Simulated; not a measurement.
# What a change does: geometry relaxation on LiMg

System: LiMg (16 atoms in the cell).
Method of the first run: DFT PBEsol, scalar-relativistic, plane waves, PAW, no spin polarisation.

The structure derives from a Materials Project entry. Text and figures count atoms from 1; the logs count them from 0 in places.

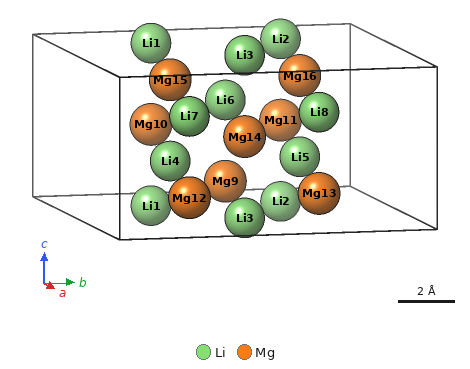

Fig. 1: The input geometry (spheres-only view of the cell of the calculation, with the vacuum cut short, seen slightly off an axis; atoms are numbered from 1 in the order of the input).

### The input, the first run
```yaml
crystal:
  lattice:
    - [14.6, 0.0, 0.0]
    - [0.0, 14.1, 0.0]
    - [0.0, 0.0, 5.9155181564]
  atoms:
    - { symbol: Li, position: [0.3089998629, 0.3287233919, 0.0] }
    - { symbol: Li, position: [0.3089998629, 0.6712766081, 0.0] }
    - { symbol: Li, position: [0.5955000686, 0.5, 0.0] }
    - { symbol: Li, position: [0.5, 0.3287233919, 0.3333333333] }
    - { symbol: Li, position: [0.5, 0.6712766081, 0.3333333333] }
    - { symbol: Li, position: [0.4044999314, 0.5, 0.6666666667] }
    - { symbol: Li, position: [0.6910001371, 0.3287233919, 0.6666666667] }
    - { symbol: Li, position: [0.6910001371, 0.6712766081, 0.6666666667] }
    - { symbol: Mg, position: [0.4044999314, 0.5, 0.1666666667] }
    - { symbol: Mg, position: [0.3089998629, 0.3287233919, 0.5] }
    - { symbol: Mg, position: [0.3089998629, 0.6712766081, 0.5] }
    - { symbol: Mg, position: [0.6910001371, 0.3287233919, 0.1666666667] }
    - { symbol: Mg, position: [0.6910001371, 0.6712766081, 0.1666666667] }
    - { symbol: Mg, position: [0.5955000686, 0.5, 0.5] }
    - { symbol: Mg, position: [0.5, 0.3287233919, 0.8333333333] }
    - { symbol: Mg, position: [0.5, 0.6712766081, 0.8333333333] }
basis:
  ecutwfc: 420
kpoints:
  mp_grid: { grid: [1, 1, 6] }
hamiltonian:
  xc: pbesol
scf:
  occupations: { method: gaussian, width: 0.05 }
output:
  forces: true
  stress: true
  eigenvalues: true
  populations: true
  write_density: true
  write_potential: true
  elf: true
  volumetric_format: npy
relax:
  adjacent_minimum: "off"
  f_tol: 0.02
  max_steps: 45
  cell: { fix: [a, b, alpha, beta, gamma], stress_tol: 0.03 }
```

Launched with:
```bash
dft run input.yaml --threads 4 --pin off --max-ram 9216MiB --backend cpu --events-out ev --progress --plain --runs-dir out
```

Hardware: 4 threads of AMD EPYC (Zen 5), 16 GiB of memory available, shared host.

### Output, shortened to warnings, some set-up lines, iterations and results (the first run)
```
WARN: The output density's exchange-correlation potential varies sharply where the density is thin. Do not read a vacuum level from v_tot or v_xc, or from such a field of the output density. On a cell that repeats whose density bears no net charge and no dipole along the vacuum's axis use v_es (v_loc + v_h of the components); under efield.dipole_correction with no amplitude use v_es + v_field, …
Basis set: ecut = 420 eV, 23757 PW (Γ), exchange–correlation on 200×192×80 points (8 copies of the dense FFT grid, shifted against one another)
Symmetry: 4 space group operations
k-points: 4 of 6
Initial density: superposition of atomic densities (neutral atoms: chi_scale 0, normalization atom), corrected by the library's trained network
[...]
SCF iter   1: F=—  HF=-16912.731354 eV  |F-HF|=—  |Δ(HF+E_count)|=         —  Δρ=1.65e-3  dr2=2.00e-1  ethr=1.77e-3  ⟨swp⟩=12.2  Hψ=1463  notcnv=0  defer=4
SCF iter   2: F=—  HF=-16912.698605 eV  |F-HF|=—  |Δ(HF+E_count)|=   3.27e-2  Δρ=7.51e-4  dr2=1.13e-2  ethr=1.92e-4  ⟨swp⟩=3.5  Hψ=518  notcnv=0  defer=30
SCF iter   3: F=—  HF=-16912.699764 eV  |F-HF|=—  |Δ(HF+E_count)|=   1.16e-3  Δρ=2.34e-4  dr2=3.24e-3  ethr=1.09e-5  ⟨swp⟩=2.0  Hψ=415  notcnv=0  defer=30
SCF iter   4: F=—  HF=-16912.699758 eV  |F-HF|=—  |Δ(HF+E_count)|=   5.42e-6  Δρ=8.37e-5  dr2=5.52e-4  ethr=3.12e-6  ⟨swp⟩=2.0  Hψ=269  notcnv=0  defer=30
SCF iter   5: F=—  HF=-16912.699721 eV  |F-HF|=—  |Δ(HF+E_count)|=   3.68e-5  Δρ=2.69e-5  dr2=3.51e-5  ethr=5.31e-7  ⟨swp⟩=2.0  Hψ=288  notcnv=0  defer=30
[... 145 lines ...]
SCF iter   6: F=—  HF=-16913.163629 eV  |F-HF|=—  |Δ(HF+E_count)|=   8.24e-8  Δρ=2.37e-7  dr2=8.41e-9  ethr=2.65e-11  ⟨swp⟩=2.0  Hψ=318  notcnv=0
SCF iter   7: F=—  HF=-16913.163629 eV  |F-HF|=—  |Δ(HF+E_count)|=   2.46e-9  Δρ=7.66e-8  dr2=8.96e-10  ethr=8.08e-12  ⟨swp⟩=2.0  Hψ=314  notcnv=0
SCF iter   8: F=-16913.163629 eV  HF=-16913.163629 eV  |F-HF|=2.91e-11  |Δ(HF+E_count)|=  6.40e-10  Δρ=2.56e-8  dr2=2.66e-11  ethr=1.00e-12  ⟨swp⟩=10.5  Hψ=1404  notcnv=0
SCF 16 converged in 8 iterations: F = -16913.163629 eV  dr2 = 2.66e-11
relax step  16: F+E_penalty+E_count = -16913.16362861 eV  Δ(F+E_penalty+E_count) = -4.651e-4 eV  max|allowed force component| = 8.069e-3 eV/Å  Δτ_max = 0.0000 Å  P = +0.000 …
basis re-selected at this cell: Δ(F+E_penalty+E_count) = -4.651e-4 eV, ΔP = +0.000 GPa vs the last step (what re-selecting the basis moved, of the pressure what is left beyond the Pulay correction that the steps carried, after the strain that the cell walked since its last selection, with what the …
[...]
```

For the second run the input was changed thus:
```diff
-  ecutwfc: 420
+  ecutwfc: "350 eV"
-  populations: true
-  write_density: true
-  write_potential: true
-  elf: true
-  volumetric_format: npy
+total_charge: -1
```

How does the second run compare with the first run?

The total energies belong to different systems, so their difference says nothing on which is more stable or more accurate. A charged cell is computed with a uniform neutralising background, so its energy and pressure depend on the cell and aren't those of a real crystal. The SCF takes 71 iterations over all geometry steps against 123. On the same kind of shared host the second run took about 0.44 times as long.

### Output, shortened to warnings, some set-up lines, iterations and results (the second run)
```
Warning: basis.ecutwfc = 350 eV is below the records' recommended 420 eV, and the density's cutoff is lower with it unless basis.ecutrho_ratio is high enough to keep the records' density cutoff: compare with a run at a higher cutoff
Basis set: ecut = 350 eV, 18093 PW (Γ), exchange–correlation on 180×180×80 points (8 copies of the dense FFT grid, shifted against one another)
Symmetry: 4 space group operations
k-points: 4 of 6
Initial density: superposition of atomic densities (neutral atoms scaled as one to the charged cell's electrons: chi_scale 0, normalization atom), corrected by the library's trained network
[...]
SCF iter   1: F=—  HF=-16917.486281 eV  |F-HF|=—  |Δ(HF+E_count)|=         —  Δρ=1.50e-2  dr2=2.76e1  ethr=1.77e-3  ⟨swp⟩=13.5  Hψ=1493  notcnv=0
SCF iter   2: F=—  HF=-16914.069243 eV  |F-HF|=—  |Δ(HF+E_count)|=    3.42e0  Δρ=7.62e-3  dr2=3.86e0  ethr=1.77e-3  ⟨swp⟩=4.0  Hψ=634  notcnv=0  defer=29
SCF iter   3: F=—  HF=-16913.806054 eV  |F-HF|=—  |Δ(HF+E_count)|=   2.63e-1  Δρ=3.96e-3  dr2=3.96e-1  ethr=1.77e-3  ⟨swp⟩=3.0  Hψ=459  notcnv=0  defer=29
SCF iter   4: F=—  HF=-16913.720490 eV  |F-HF|=—  |Δ(HF+E_count)|=   8.56e-2  Δρ=1.26e-3  dr2=6.82e-2  ethr=3.78e-4  ⟨swp⟩=3.0  Hψ=592  notcnv=0  defer=31
SCF iter   5: F=—  HF=-16913.713886 eV  |F-HF|=—  |Δ(HF+E_count)|=   6.60e-3  Δρ=3.03e-4  dr2=3.47e-3  ethr=6.49e-5  ⟨swp⟩=3.0  Hψ=510  notcnv=0  defer=31
[... 79 lines ...]
SCF iter   7: F=—  HF=-16914.035866 eV  |F-HF|=—  |Δ(HF+E_count)|=   2.91e-8  Δρ=2.91e-7  dr2=1.19e-8  ethr=9.34e-12  ⟨swp⟩=3.0  Hψ=499  notcnv=0  defer=4
SCF iter   8: F=—  HF=-16914.035866 eV  |F-HF|=—  |Δ(HF+E_count)|=   1.38e-8  Δρ=7.48e-8  dr2=6.48e-10  ethr=9.34e-12  ⟨swp⟩=2.0  Hψ=314  notcnv=0  defer=4
SCF iter   9: F=-16914.035866 eV  HF=-16914.035866 eV  |F-HF|=1.82e-11  |Δ(HF+E_count)|=  3.24e-10  Δρ=2.22e-8  dr2=4.64e-11  ethr=1.00e-12  ⟨swp⟩=13.8  Hψ=1273  notcnv=0
SCF 9 converged in 9 iterations: F = -16914.035866 eV  dr2 = 4.64e-11
relax step   9: F+E_penalty+E_count = -16914.03586562 eV  Δ(F+E_penalty+E_count) = -6.107e-3 eV  max|allowed force component| = 1.152e-2 eV/Å  Δτ_max = 0.0000 Å  P = -0.097 …
basis re-selected at this cell: Δ(F+E_penalty+E_count) = -6.107e-3 eV, ΔP = +0.010 GPa vs the last step (what re-selecting the basis moved, of the pressure what is left beyond the Pulay correction that the steps carried, after the strain that the cell walked since its last selection, with what the …
SCF converged after 9 iterations
Free energy (F): -16914.035866 eV
Harris-Foulkes:  -16914.035866 eV  (|F-HF|=1.82e-11)
Internal energy: -16914.027962 eV  (E = F + TS)
E sigma→0 (E₀):  -16914.031914 eV
Entropy (-TS):   -0.007904 eV (-0.494 meV/atom)
Fermi energy:    -0.899600 eV
--- Per-component energies (eV) ---
  E_band       = -4153.985399
  E_kinetic    = 765.035923
  E_local      = -32863.564119  (includes V_loc(G=0)·N_el)
  E_nonlocal   = 509.346708
  E_hartree    = 14068.538980
  E_xc         = -299.921751
  E_vxc        = -388.683507  (∫ρ·V_xc dr)
  E_paw        = -2409.383670  (= ΣΔE_a)
  E_vpaw       = -313.196726  (= ΣTr[D̂ρ^β])
  E_aug_tail   = -0.000579  (compensation charges beyond the density's cutoff)
  E_ewald      = 3315.449648
  E_core_change = 0.470898  (= ΣΔE_core)
  E_smearing   = -0.007904  (= −TS)
  E_closure    = -0.000000  (closes the sum)
  E_deformation_potential = -2.608012  (in the stress; not in F)
  Σ components = -16914.035866   (vs F -16914.035866, Δ=0.00e0)
--- Forces (eV/Å), atoms counted from 1 ---
  atom   1  Li     0.00081041    -0.00031982    -0.00087627
  atom   2  Li     0.00081041     0.00031982    -0.00087627
  atom   3  Li     0.00031926     0.00000000     0.01151654
  atom   4  Li     0.00000000    -0.00379787     0.00000000
  atom   5  Li     0.00000000     0.00379787    -0.00000000
  atom   6  Li    -0.00031926    -0.00000000    -0.01151654
  atom   7  Li    -0.00081041    -0.00031982     0.00087627
  atom   8  Li    -0.00081041     0.00031982     0.00087627
  atom   9  Mg     0.00147655     0.00000000     0.00547960
  atom  10  Mg     0.00070362     0.00180056     0.00071314
  atom  11  Mg     0.00070362    -0.00180056     0.00071314
  atom  12  Mg    -0.00070362     0.00180056    -0.00071314
  atom  13  Mg    -0.00070362    -0.00180056    -0.00071314
  atom  14  Mg    -0.00147655    -0.00000000    -0.00547960
  atom  15  Mg     0.00000000    -0.00276879     0.00000000
  atom  16  Mg     0.00000000     0.00276879     0.00000000
  max |Σ_I F_I| component: 1.73e-18 eV/Å
[...]
```

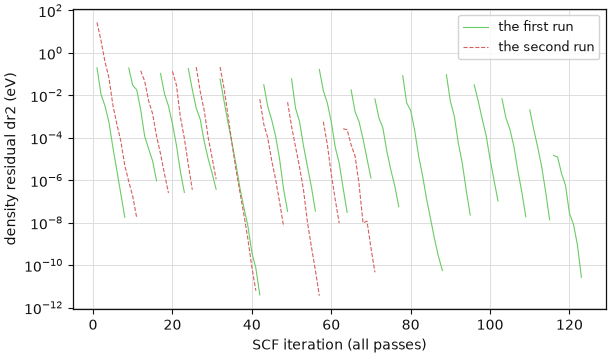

Fig. 2: Convergence of the two runs: density residual dr2 against the SCF iteration. A break in a curve parts two SCF passes. The first run takes 123 iterations in all, and the second run takes 71.

### The two runs side by side

| quantity | the first run | the second run |
| --- | --- | --- |
| outcome | converged | converged |
| free energy per atom (eV) | −1057.0727 | −1057.1272 |
| energy per atom, smearing taken to zero (eV) | −1057.0723 | −1057.1270 |
| gap on the mesh (eV) | 0.00 | 0.00 |
| largest force (eV/Å) | 0.010 | 0.012 |
| SCF iterations | 123 | 71 |
| irreducible k-points | 4 | 4 |
| wall time (shared host) | 42 s | 18 s |

For the first run: Warnings: the exchange-correlation potential is rough where the density is thin. For the second run: These settings are looser than, or depart from, a standard set-up, so the numbers are not reference values for this system. Warnings: the cutoff is below the recommended one.
